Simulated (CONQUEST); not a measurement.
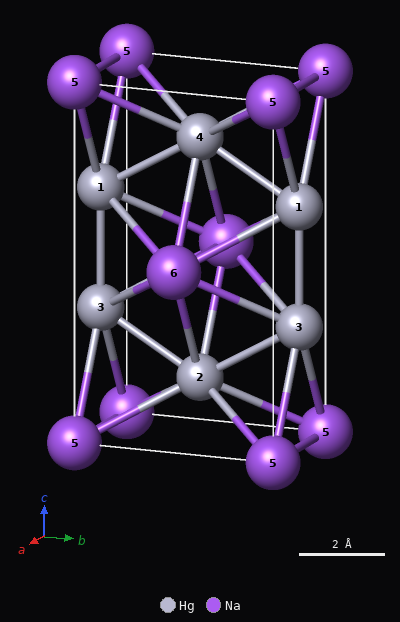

*The input geometry (ball-and-stick view of the cell of the calculation, seen slightly off an axis; atoms are numbered from 1 in the order of the input).*

## Run report: NaHg₂, geometry relaxation (part 1 of 2)

System: NaHg₂ (P6/mmm, 6 atoms in the cell).
Method: Kohn-Sham DFT of a periodic cell, B86bPBE, PseudoDojo NC LDA, no spin polarisation (CONQUEST 1.3).

The structure derives from an entry of the Crystallography Open Database. The run did not end well. It belongs to a series of runs on one base structure; here: volume scaled by 1.04.

## Input file
```
IO.Title NaHg2
IO.Coordinates coords.dat
IO.FractionalAtomicCoords F
IO.Iprint 2
IO.Iprint_init 1
General.NumberOfSpecies 2
General.PseudopotentialType hamann
General.FunctionalType -105130
General.DifferentFunctional T
AtomMove.TypeOfRun sqnm
AtomMove.FullStress T
Grid.GridCutoff 100
DM.SolutionMethod diagon
Diag.MPMesh T
Diag.GammaCentred T
Diag.MPMeshX 5
Diag.MPMeshY 3
Diag.MPMeshZ 2
Diag.kT 0.00099223
minE.SCTolerance 1e-7
Basis.MultisiteSF T
Multisite.LFD T
Multisite.Smear T
SC.MaxIters 100
IO.AtomChargeOutput T
AtomMove.NumSteps 30
AtomMove.WriteExtXYZ T
AtomMove.OutputFreq 1
AtomMove.WriteXSF F
IO.Iprint_SC 1
IO.Iprint_DM 1
AtomMove.MaxForceTol 1e-3
IO.DumpChargeDensity T
IO.DumpESPot T
%block ChemicalSpeciesLabel
1 200.590 Hg
2 22.990 Na
%endblock
%block Hg
Atom.NumberOfSupports 10
Atom.MultisiteRange 6.5
Atom.LFDRange 6.5
%endblock
%block Na
Atom.NumberOfSupports 5
Atom.MultisiteRange 6.5
Atom.LFDRange 6.5
%endblock
```

Run on 1 thread of AMD EPYC 7571, 16 GiB of memory available, shared host.

Run as:
```bash
OMP_NUM_THREADS=1 Conquest
```

## Log
```
Simulation cell dimensions:     6.1849 a0 x     9.6285 a0 x    16.6770 a0

      Atomic coordinates (a0)
         Atom         X         Y         Z  Species
            1    3.0925    0.0000   11.1180        1
            2    3.0925    4.8142    2.7795        1
            3    3.0925    0.0000    5.5590        1
            4    3.0925    4.8142   13.8975        1
            5    0.0000    0.0000    0.0000        2
            6    0.0000    4.8142    8.3385        2

         Monkhorst-Pack mesh:   5 x   3 x   2 gamma-centred
        This calculation includes non-local pseudopotentials,
         with a maximum core radius of     10.33301948

    Job title: NaHg2
    Job to be run: SQNM atomic relaxation

    Ground state search:
      Support functions represented with PAO basis
      Multi-site SFs used with local filter diagonalisation
      Non-spin-polarised electrons
      Solving for the K matrix using diagonalisation
      Using Fermi-Dirac smearing

    Integration grid size:     32 x   48 x   80

    Integration grid spacing:  0.193 a0 x 0.201 a0 x 0.208 a0

    Number of species:  2
    --------------------------------------------------------
    |   #  mass (au)  Charge (e)  SF Rad (a0)  NSF  Label  |
    --------------------------------------------------------
    |   1    200.590      20.000       13.041   10  Hg     |
    |   2     22.990       9.000       16.833    5  Na     |
    --------------------------------------------------------

          PAOs are contracted to multi-site support functions
          SCF tolerance:                 0.00000010
          SCF iterations:               100

    LibXC version:  6. 2. 2
    Using the GGA functional Becke 86 with modified gradient correction
    Using the GGA functional Perdew, Burke & Ernzerhof
    Minimum blocs/proc is     1920. Maximum blocs/proc is     1920
    set_atom_dens: In set_atomic_density, electrons :      98.000000000000

    Screened ion int: energy:    -601.980470644965 Ha

    sqnm: starting SQNM atomic relaxation
    sqnm: Tolerance:   0.0010 Ha/a0 Maximum steps:   30
          Harris-Foulkes Energy            :      -759.786685056651095 Ha
          Free Energy (E-TS)               :      -759.787047364251976 Ha
          Harris-Foulkes Energy            :      -759.775628303438566 Ha
          Free Energy (E-TS)               :      -759.775934423694366 Ha
          Harris-Foulkes Energy            :      -759.774131500711633 Ha
          Free Energy (E-TS)               :      -759.774441573562513 Ha
          Harris-Foulkes Energy            :      -759.774165740707076 Ha
          Free Energy (E-TS)               :      -759.774480295594799 Ha
          Harris-Foulkes Energy            :      -759.774177581404047 Ha
          Free Energy (E-TS)               :      -759.774492167227095 Ha
          Harris-Foulkes Energy            :      -759.774171981997824 Ha
          Free Energy (E-TS)               :      -759.774486470305078 Ha
      PulayMixSC: Reached SCF tolerance of  0.91688E-07 after      6 iterations
      | Number of electrons      =        98.000064
      | GS Energy as E-(1/2)TS   =      -759.774329226151508 Ha
      | Free Energy as E-TS      =      -759.774486470305078 Ha
      |* Harris-Foulkes energy   =      -759.774171981997824 Ha
      |* DFT total energy        =      -759.774171981402333 Ha

      force: Forces on atoms (Ha/a0)
      force:  Atom   X              Y              Z
      force:     1  -0.0000000003   0.0000000000  -0.0055959659
      force:     2  -0.0000000003   0.0000000000  -0.0055959662
      force:     3  -0.0000000003  -0.0000000000   0.0055959662
      force:     4  -0.0000000003   0.0000000000   0.0055959659
      force:     5   0.0000000000  -0.0000000000   0.0000000004
      force:     6   0.0000000000   0.0000000000  -0.0000000004

      force: Maximum force :        0.00559597(Ha/a0) on atom         2 in z direction
      force: Force Residual:        0.00456909 Ha/a0
      force: Total stress:         -5.24817744     0.00000001     0.00000000 GPa
                            -0.00000000    -2.95568277     0.00000000
                             0.00000000     0.00000000    -6.07449820
      force: Average pressure:      4.75945280 GPa

      get_E_and_F: Change in energy during last step of electronic optimisation:  0.55994E-05

    GeomOpt - Iter:    0 MaxF:   0.00559597 Ha/a0 E:    -759.77417198 Ha dE:     0.00000000 Ha

      back_lm: Initial energy is      -759.774172 Ha
          Harris-Foulkes Energy            :      -759.774265066099019 Ha
          Free Energy (E-TS)               :      -759.774578160653164 Ha
          Harris-Foulkes Energy            :      -759.774268229068866 Ha
          Free Energy (E-TS)               :      -759.774581412914813 Ha
          Harris-Foulkes Energy            :      -759.774269750379403 Ha
          Free Energy (E-TS)               :      -759.774582956942822 Ha
          Harris-Foulkes Energy            :      -759.774270148863366 Ha
          Free Energy (E-TS)               :      -759.774583357152665 Ha
      PulayMixSC: Reached SCF tolerance of  0.20308E-07 after      4 iterations
      | Number of electrons      =        98.000063
      | GS Energy as E-(1/2)TS   =      -759.774426753008015 Ha
      | Free Energy as E-TS      =      -759.774583357152665 Ha
      |* Harris-Foulkes energy   =      -759.774270148863366 Ha
      |* DFT total energy        =      -759.774270148855976 Ha
      get_E_and_F: Change in energy during last step of electronic optimisation: -0.39848E-06

      force: Forces on atoms (Ha/a0)
      force:  Atom   X              Y              Z
      force:     1  -0.0000000010   0.0000000000  -0.0663044291
      force:     2  -0.0000000010   0.0000000000  -0.0663042665
      force:     3  -0.0000000010  -0.0000000000   0.0663042664
      force:     4  -0.0000000010   0.0000000000   0.0663044292
      force:     5  -0.0000000000   0.0000000000   0.0000000990
      force:     6  -0.0000000000   0.0000000000  -0.0000000992

      force: Maximum force :        0.06630443(Ha/a0) on atom         4 in z direction
      force: Force Residual:        0.05413727 Ha/a0
      force: Total stress:      -5805.14455092     0.00000002     0.00000000 GPa
                             0.00000002 -5839.87594489    -0.00000000
                             0.00000000     0.00000000 -5831.31908129
      force: Average pressure:   5825.44652570 GPa

      back_lm: Exit after    1 iterations with energy      -759.774270 Ha

      Simulation cell dimensions:     6.1849 a0 x     9.6285 a0 x    16.6770 a0

      Atomic coordinates (a0)
         Atom         X         Y         Z  Species
            1    3.0925    0.0000   11.1124        1
            2    3.0925    4.8142    2.7739        1
            3    3.0925   -0.0000    5.5646        1
            4    3.0925    4.8142   13.9031        1
            5    0.0000   -0.0000    0.0000        2
            6    0.0000    4.8142    8.3385        2
    sqnm: search direction has magnitude          0.00455290

    GeomOpt - Iter:    1 MaxF:   0.06630443 Ha/a0 E:    -759.77427015 Ha dE:    -0.00009817 Ha

    Force Residual:              0.05413727 Ha/a0
    Maximum force:               0.06630443 Ha/a0
    Force tolerance:             0.00100000 Ha/a0
    Energy change:              -0.00009817 Ha
      single_step: initial energy is      -759.774270 Ha
          Harris-Foulkes Energy            :      -759.774330331284318 Ha
          Free Energy (E-TS)               :      -759.774642038387583 Ha
          Harris-Foulkes Energy            :      -759.774334741906614 Ha
          Free Energy (E-TS)               :      -759.774646532915654 Ha
          Harris-Foulkes Energy            :      -759.774336474500387 Ha
          Free Energy (E-TS)               :      -759.774648283991041 Ha
          Harris-Foulkes Energy            :      -759.774336830092807 Ha
          Free Energy (E-TS)               :      -759.774648638721828 Ha
      PulayMixSC: Reached SCF tolerance of  0.60002E-07 after      4 iterations
      | Number of electrons      =        98.000063
      | GS Energy as E-(1/2)TS   =      -759.774492734407318 Ha
      | Free Energy as E-TS      =      -759.774648638721828 Ha
      |* Harris-Foulkes energy   =      -759.774336830092807 Ha
      |* DFT total energy        =      -759.774336828154219 Ha
      get_E_and_F: Change in energy during last step of electronic optimisation: -0.35559E-06

      force: Forces on atoms (Ha/a0)
      force:  Atom   X              Y              Z
      force:     1   0.0000000095  -0.0000000000  -0.0627225826
      force:     2   0.0000000052  -0.0000000000  -0.0627008089
      force:     3   0.0000000088   0.0000000000   0.0627008079
      force:     4   0.0000000087  -0.0000000000   0.0627225837
      force:     5   0.0000001377  -0.0000000008  -0.0012271866
      force:     6   0.0000001374  -0.0000000001   0.0012271868

      force: Maximum force :        0.06272258(Ha/a0) on atom         4 in z direction
      force: Force Residual:        0.05120879 Ha/a0
      force: Total stress:      -5805.10434656     0.00000013     0.00000000 GPa
                             0.00000013 -5839.59708958    -0.00000000
                             0.00000000    -0.00000000 -5831.52452299
      force: Average pressure:   5825.40865304 GPa

      Simulation cell dimensions:     6.1849 a0 x     9.6285 a0 x    16.6770 a0

      Atomic coordinates (a0)
         Atom         X         Y         Z  Species
            1    3.0925   -0.0000   11.1069        1
            2    3.0925    4.8142    2.7683        1
            3    3.0925    0.0000    5.5702        1
            4    3.0925    4.8142   13.9087        1
            5   -0.0000    0.0000    0.0000        2
            6   -0.0000    4.8142    8.3385        2
    sqnm: search direction has magnitude          0.00831664

    GeomOpt - Iter:    2 MaxF:   0.06272258 Ha/a0 E:    -759.77433683 Ha dE:    -0.00006668 Ha

    Force Residual:              0.05120879 Ha/a0
    Maximum force:               0.06272258 Ha/a0
    Force tolerance:             0.00100000 Ha/a0
    Energy change:              -0.00006668 Ha
      single_step: initial energy is      -759.774337 Ha
          Harris-Foulkes Energy            :      -759.774446383725945 Ha
          Free Energy (E-TS)               :      -759.774756041733212 Ha
          Harris-Foulkes Energy            :      -759.774452806927457 Ha
          Free Energy (E-TS)               :      -759.774762612779455 Ha
          Harris-Foulkes Energy            :      -759.774455550545554 Ha
          Free Energy (E-TS)               :      -759.774765329981619 Ha
          Harris-Foulkes Energy            :      -759.774455712403778 Ha
          Free Energy (E-TS)               :      -759.774765551856376 Ha
          Harris-Foulkes Energy            :      -759.774455948724722 Ha
          Free Energy (E-TS)               :      -759.774765790303718 Ha
      PulayMixSC: Reached SCF tolerance of  0.27210E-07 after      5 iterations
      | Number of electrons      =        98.000062
      | GS Energy as E-(1/2)TS   =      -759.774610869514277 Ha
      | Free Energy as E-TS      =      -759.774765790303718 Ha
      |* Harris-Foulkes energy   =      -759.774455948724722 Ha
      |* DFT total energy        =      -759.774455948705622 Ha
      get_E_and_F: Change in energy during last step of electronic optimisation: -0.23632E-06

      force: Forces on atoms (Ha/a0)
      force:  Atom   X              Y              Z
      force:     1   0.0000000160  -0.0000000000  -0.0559959502
      force:     2   0.0000000047  -0.0000000001  -0.0558953901
      force:     3   0.0000000148  -0.0000000000   0.0558953848
      force:     4   0.0000000150  -0.0000000001   0.0559959554
      force:     5   0.0000000421  -0.0000000002   0.0005411460
      force:     6   0.0000000421  -0.0000000000  -0.0005411466

      force: Maximum force :        0.05599596(Ha/a0) on atom         4 in z direction
      force: Force Residual:        0.04568054 Ha/a0
      force: Total stress:      -5805.05251140     0.00000010    -0.00000000 GPa
                             0.00000017 -5839.13034685     0.00000000
                             0.00000003     0.00000000 -5831.90648841
      force: Average pressure:   5825.36311555 GPa

      Simulation cell dimensions:     6.1849 a0 x     9.6285 a0 x    16.6770 a0

      Atomic coordinates (a0)
         Atom         X         Y         Z  Species
            1    3.0925   -0.0000   11.0967        1
            2    3.0925    4.8142    2.7582        1
            3    3.0925   -0.0000    5.5803        1
            4    3.0925    4.8142   13.9189        1
            5    0.0000   -0.0000   16.6757        2
            6    0.0000    4.8142    8.3399        2
    sqnm: search direction has magnitude          0.00104971

    GeomOpt - Iter:    3 MaxF:   0.05599596 Ha/a0 E:    -759.77445595 Ha dE:    -0.00011912 Ha

    Force Residual:              0.04568054 Ha/a0
    Maximum force:               0.05599596 Ha/a0
    Force tolerance:             0.00100000 Ha/a0
    Energy change:              -0.00011912 Ha
      single_step: initial energy is      -759.774456 Ha
          Harris-Foulkes Energy            :      -759.774466410691275 Ha
          Free Energy (E-TS)               :      -759.774775990327726 Ha
          Harris-Foulkes Energy            :      -759.774467380522196 Ha
          Free Energy (E-TS)               :      -759.774776978412660 Ha
          Harris-Foulkes Energy            :      -759.774467833895073 Ha
          Free Energy (E-TS)               :      -759.774777433787335 Ha
      PulayMixSC: Reached SCF tolerance of  0.90933E-07 after      3 iterations
      | Number of electrons      =        98.000050
      | GS Energy as E-(1/2)TS   =      -759.774622633841204 Ha
      | Free Energy as E-TS      =      -759.774777433787335 Ha
      |* Harris-Foulkes energy   =      -759.774467833895073 Ha
      |* DFT total energy        =      -759.774467831052789 Ha
      get_E_and_F: Change in energy during last step of electronic optimisation: -0.45337E-06

      force: Forces on atoms (Ha/a0)
      force:  Atom   X              Y              Z
      force:     1   0.0000000394  -0.0000000002  -0.0551196637
      force:     2   0.0000000177  -0.0000000008  -0.0550194695
      force:     3   0.0000000314  -0.0000000002   0.0550195108
      force:     4   0.0000000366  -0.0000000008   0.0551196220
      force:     5   0.0000000647  -0.0000000003   0.0005315583
      force:     6   0.0000000649  -0.0000000001  -0.0005315604

      force: Maximum force :        0.05511966(Ha/a0) on atom         1 in z direction
      force: Force Residual:        0.04496518 Ha/a0
      force: Total stress:      -5805.04782329     0.00000023    -0.00000003 GPa
                             0.00000054 -5839.07511203     0.00000000
                             0.00000014     0.00000000 -5831.95483231
      force: Average pressure:   5825.35925588 GPa

      Simulation cell dimensions:     6.1849 a0 x     9.6285 a0 x    16.6770 a0

      Atomic coordinates (a0)
         Atom         X         Y         Z  Species
            1    3.0925   -0.0000   11.0954        1
            2    3.0925    4.8142    2.7570        1
            3    3.0925   -0.0000    5.5815        1
            4    3.0925    4.8142   13.9202        1
            5    0.0000   -0.0000   16.6757        2
            6    0.0000    4.8142    8.3399        2
    sqnm: search direction has magnitude          0.00101672

    GeomOpt - Iter:    4 MaxF:   0.05511966 Ha/a0 E:    -759.77446783 Ha dE:    -0.00001189 Ha

    Force Residual:              0.04496518 Ha/a0
    Maximum force:               0.05511966 Ha/a0
    Force tolerance:             0.00100000 Ha/a0
    Energy change:              -0.00001189 Ha
      single_step: initial energy is      -759.774468 Ha
          Harris-Foulkes Energy            :      -759.774478325124505 Ha
          Free Energy (E-TS)               :      -759.774787785217995 Ha
          Harris-Foulkes Energy            :      -759.774479394007358 Ha
          Free Energy (E-TS)               :      -759.774788769794895 Ha
          Harris-Foulkes Energy            :      -759.774479117661372 Ha
          Free Energy (E-TS)               :      -759.774788591284960 Ha
          Harris-Foulkes Energy            :      -759.774479368594029 Ha
          Free Energy (E-TS)               :      -759.774788843054012 Ha
      PulayMixSC: Reached SCF tolerance of  0.30586E-07 after      4 iterations
      | Number of electrons      =        98.000056
      | GS Energy as E-(1/2)TS   =      -759.774634105824020 Ha
      | Free Energy as E-TS      =      -759.774788843054012 Ha
      |* Harris-Foulkes energy   =      -759.774479368594029 Ha
      |* DFT total energy        =      -759.774479368567540 Ha
      get_E_and_F: Change in energy during last step of electronic optimisation: -0.25093E-06

      force: Forces on atoms (Ha/a0)
      force:  Atom   X              Y              Z
      force:     1   0.0000003194  -0.0000000027  -0.0544655193
      force:     2   0.0000000970  -0.0000000090  -0.0547116702
      force:     3   0.0000002627  -0.0000000028   0.0547115824
      force:     4   0.0000002869  -0.0000000059   0.0544656040
      force:     5  -0.0000069062   0.0000000370   0.0010243229
      force:     6  -0.0000068983   0.0000000044  -0.0010243414

      force: Maximum force :        0.05471167(Ha/a0) on atom         2 in z direction
      force: Force Residual:        0.04457544 Ha/a0
      force: Total stress:      -5805.04453218     0.00000000    -0.00000192 GPa
                             0.00000010 -5839.04163457    -0.00000000
                             0.00000252    -0.00000001 -5831.98447579
      force: Average pressure:   5825.35688085 GPa

      Simulation cell dimensions:     6.1849 a0 x     9.6285 a0 x    16.6770 a0

      Atomic coordinates (a0)
         Atom         X         Y         Z  Species
            1    3.0925   -0.0000   11.0941        1
            2    3.0925    4.8142    2.7568        1
            3    3.0925   -0.0000    5.5817        1
            4    3.0925    4.8142   13.9215        1
            5    0.0000   -0.0000   16.6769        2
            6    0.0000    4.8142    8.3387        2
    sqnm: search direction has magnitude          0.00386464

    GeomOpt - Iter:    5 MaxF:   0.05471167 Ha/a0 E:    -759.77447937 Ha dE:    -0.00001153 Ha
```
